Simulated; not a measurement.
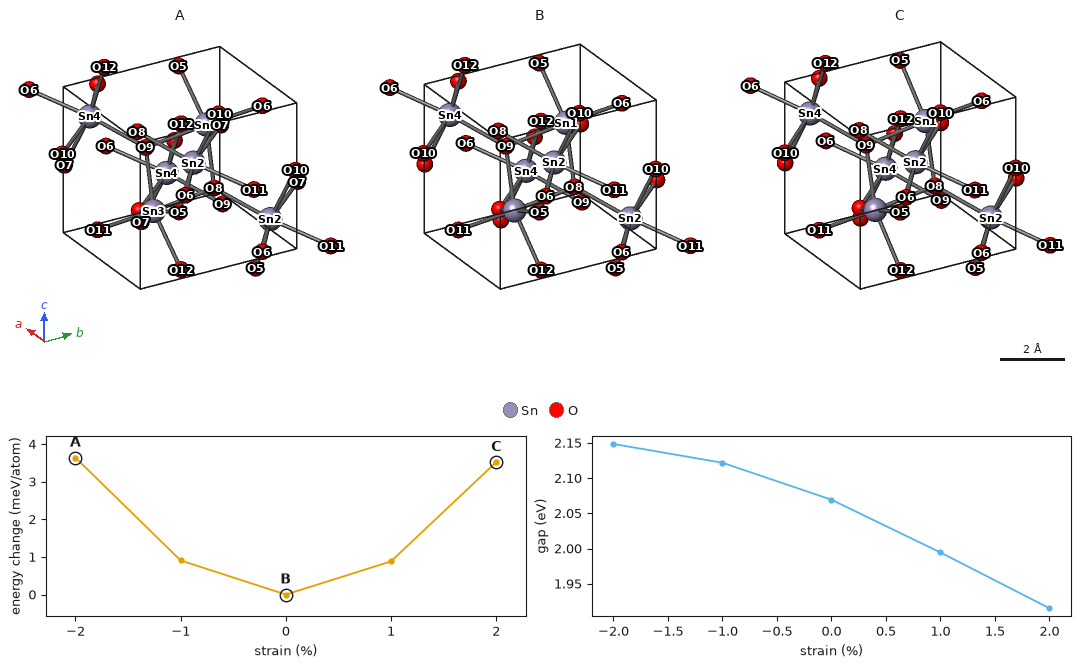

Members of a series of calculations on a crystal of SnO₂ (set up in Pbcn), marked on the first curve. The picture is a ball-and-stick view of the cell of the calculation, seen from a free direction.

Method: DFT r2SCAN, scalar-relativistic, plane waves, PAW. (plane-wave cutoff 500 eV; k-point mesh 6 × 6 × 6; occupations gaussian; smearing width 0.02 eV; no spin polarisation)

> Describe the series.

Uniaxial strain along c; a, b and atoms relaxed. A (strain −2.0 %): energy change 3.6 meV/atom, volume 11.78 Å³ per atom, gap 2.15 eV. B (strain 0.0 %): energy change 0.0 meV/atom, volume 11.86 Å³ per atom, gap 2.07 eV. C (strain 2.0 %): energy change 3.5 meV/atom, volume 11.95 Å³ per atom, gap 1.92 eV. The rest compares A with C. The drawn cell changes as follows: a 4.781 → 4.683 Å (−2.1 %), b 5.759 → 5.732 Å (−0.5 %), c 5.133 → 5.343 Å (+4.1 %); the volume changes by +1.5 %. Among the bonded contacts that change: O–Sn 2.049 → 2.081 Å, O–Sn 2.115 → 2.101 Å, O–Sn 2.031 → 2.039 Å.

Wall times with 12 atoms in the input, where recorded: r2SCAN single point, 55 s; r2SCAN cell relaxation (4 runs), 5.6 to 6.2 min each. They ran on 2 threads of Intel Xeon at 2.5 GHz (Skylake/Cascade Lake). Each time covers all that its run computed. The hosts were shared with other jobs. The program was a development build.
